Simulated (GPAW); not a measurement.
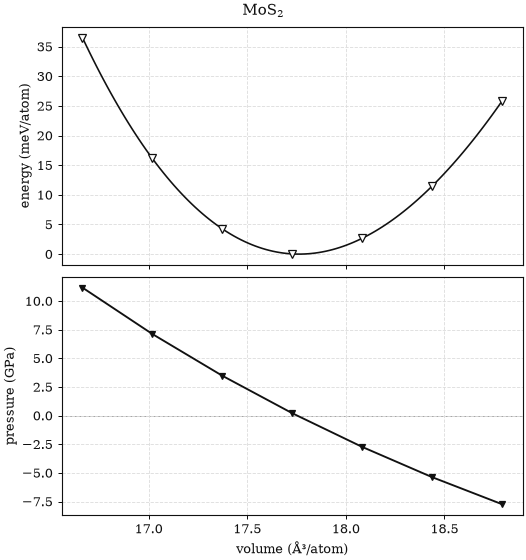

Method: PAW DFT in plane waves, on a grid or in atomic orbitals, no spin polarisation; energies at scaled volumes of the given cell, shape and fractions fixed, counted from the fit's minimum, third-order Birch-Murnaghan fit (GPAW 26.7.0). Level: PBEsol.

k mesh 10×10×10; occupations Fermi–Dirac; smearing width 0.05 eV; potentials PAW data sets made by gpaw setup for the functional; wave cutoff 600 eV; program settings basis pw.

Cell as given: a = 6.415 Å, b = 6.415 Å, c = 6.415 Å, α = 28.52°, β = 28.52°, γ = 28.52°; 3 atoms.

Energy and pressure against volume for MoS₂, space group R3m (No. 160).

A third-order Birch–Murnaghan fit gives V0 = 17.76 Å³/atom, B0 = 154 GPa and B′ = 4.4. The energy is 36.53 meV/atom at volume 16.66 Å³/atom and 25.78 meV/atom at 18.79 Å³/atom; the lowest computed point is at volume 17.73 Å³/atom (0.03 meV/atom), and no other minimum shows. The pressure falls from 11.17 GPa at volume 16.66 Å³/atom to −7.73 GPa at 18.79 Å³/atom, and changes sign near 17.75 Å³/atom.

Note: the atomic fractions, and in a volume scan the shape, are frozen while scaling, which makes layered, chain and framework solids too stiff.

Cost: the PBEsol equation of state behind this (3 atoms in its input) took 16 min on 4 MPI ranks of Arm Neoverse N1. The host was shared with other jobs, which can slow a run.
